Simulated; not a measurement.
## Two runs on MoSi2

System: MoSi2 (3 atoms in the cell).
Method of the first run: Kohn-Sham DFT of a periodic cell, LDA, all-electron LAPW, scalar-relativistic, no spin polarisation.

The structure derives from an entry of the Crystallography Open Database. Text and figures count atoms from 1; the logs count them from 0 in places.

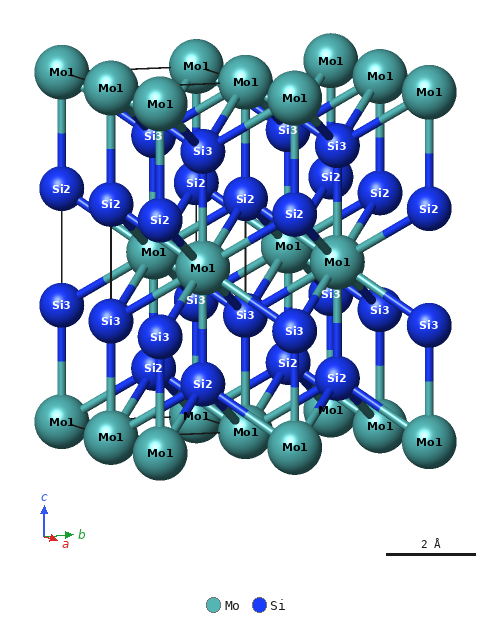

Fig. 1: The structure as given in the input (ball-and-stick view of the cell 2 times as large as that of the calculation, set on its symmetry axes, repeated 2 × 2 × 1, seen slightly off an axis; atoms are numbered from 1 in the order of the input).

## The input, the first run
```yaml
crystal:
  lattice:
    - [-1.6210550461, 1.6210550461, 3.9822230367]
    - [1.6210550461, -1.6210550461, 3.9822230367]
    - [1.6210550461, 1.6210550461, -3.9822230367]
  atoms:
    - { symbol: Mo, position: [0.0, 0.0, 0.0] }
    - { symbol: Si, position: [0.667, 0.667, 0.0] }
    - { symbol: Si, position: [0.333, 0.333, 0.0] }
kpoints:
  mp_grid: { grid: [12, 12, 12] }
scf:
  occupations: { method: fermi_dirac, width: 0.05 }
hamiltonian:
  xc: lda
  pseudopotentials: { kind: all_electron, lapw: { basis_error: 0.002 } }
output:
  forces: true
  stress: true
  eigenvalues: true
```

Command:
```bash
dft run input.yaml --threads 2 --pin off --max-ram 6144MiB --backend cpu --events-out ev --progress --plain --runs-dir out
```

Hardware: 2 threads of Intel Xeon (Sapphire Rapids), 32 GiB of memory available, shared host.

## Output, shortened to warnings, some set-up lines, iterations and results (the first run)
```
Basis set: ecut = 198.31215287622373 eV, 269 PW (Γ), FFT grids on a1+a3, a2+a3, a3, exchange–correlation at level 2
Symmetry: 16 space group operations
k-points: 163 of 1728
Initial density: superposition of atomic densities (chi_scale 0.1, normalization cell, long waves kept (reshape's long-wave potential 0.00 eV rms))
[...]
SCF iter   1: F=—  HF=-125797.721215 eV  |F-HF|=—  |Δ(HF+E_count)|=         —  Δρ=3.97e-2  dr2=7.88e-1  ethr=1.64e-3  ⟨swp⟩=2.0  Hψ=31372  notcnv=0
SCF iter   2: F=—  HF=-125797.202803 eV  |F-HF|=—  |Δ(HF+E_count)|=   5.18e-1  Δρ=3.16e-2  dr2=8.72e-1  ethr=1.64e-3  ⟨swp⟩=3.0  Hψ=15104  notcnv=0  defer=1
SCF iter   3: F=—  HF=-125796.859608 eV  |F-HF|=—  |Δ(HF+E_count)|=   3.43e-1  Δρ=1.37e-2  dr2=7.18e-2  ethr=1.50e-4  ⟨swp⟩=2.0  Hψ=23052  notcnv=0
SCF iter   4: F=—  HF=-125796.829756 eV  |F-HF|=—  |Δ(HF+E_count)|=         —  Δρ=4.12e-3  dr2=1.43e-2  ethr=1.50e-4  ⟨swp⟩=2.0  Hψ=13319  notcnv=0
SCF iter   5: F=—  HF=-125796.828586 eV  |F-HF|=—  |Δ(HF+E_count)|=   1.17e-3  Δρ=2.22e-3  dr2=3.44e-3  ethr=2.98e-5  ⟨swp⟩=2.1  Hψ=13673  notcnv=0
SCF iter   6: F=—  HF=-125796.826585 eV  |F-HF|=—  |Δ(HF+E_count)|=   2.00e-3  Δρ=1.13e-3  dr2=9.08e-4  ethr=7.17e-6  ⟨swp⟩=2.0  Hψ=13447  notcnv=0
SCF iter   7: F=—  HF=-125796.825912 eV  |F-HF|=—  |Δ(HF+E_count)|=   6.74e-4  Δρ=2.63e-4  dr2=4.90e-5  ethr=1.89e-6  ⟨swp⟩=2.0  Hψ=13443  notcnv=0
SCF iter   8: F=—  HF=-125796.825876 eV  |F-HF|=—  |Δ(HF+E_count)|=   3.59e-5  Δρ=3.12e-5  dr2=6.32e-7  ethr=1.02e-7  ⟨swp⟩=2.0  Hψ=13446  notcnv=0
SCF iter   9: F=—  HF=-125796.825876 eV  |F-HF|=—  |Δ(HF+E_count)|=   1.53e-7  Δρ=1.50e-5  dr2=2.12e-7  ethr=1.32e-9  ⟨swp⟩=2.0  Hψ=13446  notcnv=0
SCF iter  10: F=-125796.825876 eV  HF=-125796.825876 eV  |F-HF|=2.15e-8  |Δ(HF+E_count)|=   6.05e-8  Δρ=3.61e-6  dr2=1.23e-8  ethr=4.42e-10  ⟨swp⟩=2.0  Hψ=13444  notcnv=0
SCF 1 converged in 10 iterations: F = -125796.825876 eV  dr2 = 1.23e-8
SCF converged after 10 iterations
Free energy (F): -125796.825876 eV
Harris-Foulkes:  -125796.825876 eV  (|F-HF|=2.15e-8)
Internal energy: -125796.823415 eV  (E = F + TS)
E sigma→0 (E₀):  -125796.824645 eV
Entropy (-TS):   -0.002460 eV (-0.820 meV/atom)
Fermi energy:    17.079608 eV
--- Per-component energies (eV) ---
  E_band       = -3369.986287
  E_kinetic    = 129777.743166
  E_xc         = -4339.733388
  E_electrostatic = -251234.833194  (all electrons and nuclei)
  E_smearing   = -0.002460  (= −TS)
  E_closure    = 0.000000  (closes the sum)
  E_atoms      = -125771.101124  (free atoms, spherical and without spin; not in F)
  Σ components = -125796.825876   (vs F -125796.825876, Δ=0.00e0)
  Basis errors (estimates in eV, not in F): energy 6.5e-4 per atom: plane waves 5.7e-4 (3.0e-4 summed), levels above the bands 8.3e-44, relativity 2.2e-9, radial functions 7.8e-5, core shells 5.0e-7; eigenvalues (radial functions only) 4.1e-6; not estimated: angular momenta, meshes, grids; target …
--- Forces (eV/Å), atoms counted from 1 ---
  atom   1  Mo     0.00000000     0.00000000     0.00000000
  atom   2  Si     0.00000000    -0.00000000    -0.43071077
  atom   3  Si    -0.00000000    -0.00000000     0.43071077
  max |Σ_I F_I| component: 5.55e-17 eV/Å
--- Stress (GPa, compression-positive) ---
      -12.360570       0.000000       0.000000
        0.000000     -12.360570      -0.000000
        0.000000      -0.000000     -15.129058
  P = ⅓ Tr σ = -13.2834 GPa (-132.834 kbar)
```

For the second run the input was changed thus:
```diff
-  xc: lda
+  xc: pbesol
```

Predict how the results change.

The total energies belong to different methods, so their difference says nothing on which is more stable or more accurate. The pressure goes from −13.28 to −10.25 GPa. The largest force goes from 0.431 to 0.382 eV/Å. The functional changes from LDA to PBEsol. Along LDA, PBEsol, PBE and RPBE the binding weakens and the preferred volume grows, so the same cell is under more pressure with the later ones. The number of SCF iterations is the same.

## Output, shortened to warnings, some set-up lines, iterations and results (the second run)
```
Basis set: ecut = 198.35899771406832 eV, 269 PW (Γ), FFT grids on a1+a3, a2+a3, a3, exchange–correlation at level 2
Symmetry: 16 space group operations
k-points: 163 of 1728
Initial density: superposition of atomic densities (chi_scale 0.1, normalization cell, long waves kept (reshape's long-wave potential 0.00 eV rms))
[...]
SCF iter   1: F=—  HF=-125877.896753 eV  |F-HF|=—  |Δ(HF+E_count)|=         —  Δρ=4.08e-2  dr2=8.38e-1  ethr=1.74e-3  ⟨swp⟩=2.0  Hψ=31375  notcnv=0
SCF iter   2: F=—  HF=-125877.353476 eV  |F-HF|=—  |Δ(HF+E_count)|=   5.43e-1  Δρ=3.19e-2  dr2=8.91e-1  ethr=1.74e-3  ⟨swp⟩=3.0  Hψ=15038  notcnv=0
SCF iter   3: F=—  HF=-125877.003219 eV  |F-HF|=—  |Δ(HF+E_count)|=   3.50e-1  Δρ=1.39e-2  dr2=7.49e-2  ethr=1.57e-4  ⟨swp⟩=2.0  Hψ=22991  notcnv=0
SCF iter   4: F=—  HF=-125876.974470 eV  |F-HF|=—  |Δ(HF+E_count)|=         —  Δρ=4.18e-3  dr2=1.53e-2  ethr=1.56e-4  ⟨swp⟩=2.0  Hψ=13244  notcnv=0
SCF iter   5: F=—  HF=-125876.973039 eV  |F-HF|=—  |Δ(HF+E_count)|=   1.43e-3  Δρ=2.29e-3  dr2=3.65e-3  ethr=3.18e-5  ⟨swp⟩=2.1  Hψ=13703  notcnv=0
SCF iter   6: F=—  HF=-125876.970863 eV  |F-HF|=—  |Δ(HF+E_count)|=   2.18e-3  Δρ=1.16e-3  dr2=9.62e-4  ethr=7.61e-6  ⟨swp⟩=2.0  Hψ=13366  notcnv=0
SCF iter   7: F=—  HF=-125876.970142 eV  |F-HF|=—  |Δ(HF+E_count)|=   7.21e-4  Δρ=2.70e-4  dr2=5.14e-5  ethr=2.00e-6  ⟨swp⟩=2.0  Hψ=13363  notcnv=0
SCF iter   8: F=—  HF=-125876.970103 eV  |F-HF|=—  |Δ(HF+E_count)|=   3.89e-5  Δρ=3.25e-5  dr2=7.02e-7  ethr=1.07e-7  ⟨swp⟩=2.0  Hψ=13365  notcnv=0
SCF iter   9: F=—  HF=-125876.970103 eV  |F-HF|=—  |Δ(HF+E_count)|=   1.88e-7  Δρ=1.51e-5  dr2=2.15e-7  ethr=1.46e-9  ⟨swp⟩=2.0  Hψ=13364  notcnv=0
SCF iter  10: F=-125876.970103 eV  HF=-125876.970103 eV  |F-HF|=1.81e-8  |Δ(HF+E_count)|=   6.63e-8  Δρ=3.48e-6  dr2=1.13e-8  ethr=4.48e-10  ⟨swp⟩=2.0  Hψ=13362  notcnv=0
SCF 1 converged in 10 iterations: F = -125876.970103 eV  dr2 = 1.13e-8
SCF converged after 10 iterations
Free energy (F): -125876.970103 eV
Harris-Foulkes:  -125876.970103 eV  (|F-HF|=1.81e-8)
Internal energy: -125876.967695 eV  (E = F + TS)
E sigma→0 (E₀):  -125876.968899 eV
Entropy (-TS):   -0.002408 eV (-0.803 meV/atom)
Fermi energy:    17.232838 eV
--- Per-component energies (eV) ---
  E_band       = -3364.155175
  E_kinetic    = 129897.336784
  E_xc         = -4421.583565
  E_electrostatic = -251352.720914  (all electrons and nuclei)
  E_smearing   = -0.002408  (= −TS)
  E_closure    = 0.000000  (closes the sum)
  E_atoms      = -125851.974525  (free atoms, spherical and without spin; not in F)
  Σ components = -125876.970103   (vs F -125876.970103, Δ=0.00e0)
  Basis errors (estimates in eV, not in F): energy 6.6e-4 per atom: plane waves 5.7e-4 (3.0e-4 summed), levels above the bands 4.2e-44, relativity 2.2e-8, radial functions 9.2e-5, core shells 4.8e-7; eigenvalues (radial functions only) 4.0e-6; not estimated: angular momenta, meshes, grids; target …
--- Forces (eV/Å), atoms counted from 1 ---
  atom   1  Mo     0.00000000     0.00000000    -0.00000000
  atom   2  Si     0.00000000    -0.00000000    -0.38222540
  atom   3  Si    -0.00000000    -0.00000000     0.38222540
  max |Σ_I F_I| component: 1.11e-16 eV/Å
--- Stress (GPa, compression-positive) ---
       -9.512073       0.000000       0.000000
        0.000000      -9.512073      -0.000000
        0.000000      -0.000000     -11.721741
  P = ⅓ Tr σ = -10.2486 GPa (-102.486 kbar)
```

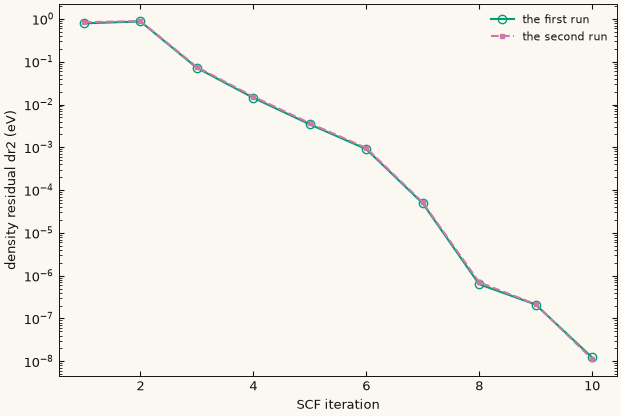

Fig. 2: Convergence of the two runs: density residual dr2 against the SCF iteration. The first run takes 10 iterations in all, and the second run takes 10.

## The two runs side by side

| quantity | the first run | the second run |
| --- | --- | --- |
| outcome | converged | converged |
| free energy per atom (eV) | −41932.2753 | −41958.9900 |
| energy per atom, smearing taken to zero (eV) | −41932.2749 | −41958.9896 |
| gap on the mesh (eV) | 0.00 | 0.00 |
| pressure (GPa) | −13.28 | −10.25 |
| largest force (eV/Å) | 0.431 | 0.382 |
| SCF iterations | 10 | 10 |
| irreducible k-points | 163 | 163 |
| plane waves at Γ | 269 | 269 |
| wall time (shared host) | 14 s | 14 s |

For the first run: The cell is under a tension of 13.3 GPa at this level, so it is not at its volume of zero pressure. For the second run: The cell is under a tension of 10.2 GPa at this level, so it is not at its volume of zero pressure.
